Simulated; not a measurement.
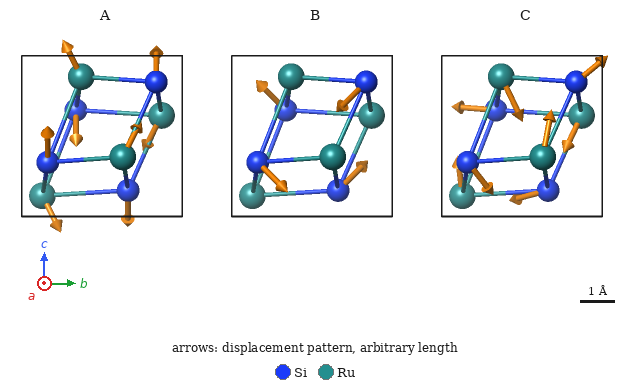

Modes of crystalline SiRu, space group P2₁3 (No. 198), at the zone centre (one member of each degenerate set). The orange arrows are the displacements of the atoms (eigenvector over the root of the mass), of arbitrary overall length and sign. A ball-and-stick model of the cell of the calculation, seen along the a axis.

The calculation used DFT PBE, scalar-relativistic, plane waves, PAW.

Frequencies are those without the non-analytic (LO–TO) term.

Which are infrared-active and which Raman-active?

Answer. A is E, Raman-active by symmetry (165 cm⁻¹). B is A, Raman-active by symmetry (394 cm⁻¹). C is T, infrared- and Raman-active by symmetry (189 cm⁻¹).

Timing: the PBE phonon run behind this took 9.9 min of wall time on one thread of Intel Xeon Platinum 8488C (Sapphire Rapids), with a peak memory of 1.6 GiB. The host was shared, so the time is rough. The program was a development build.
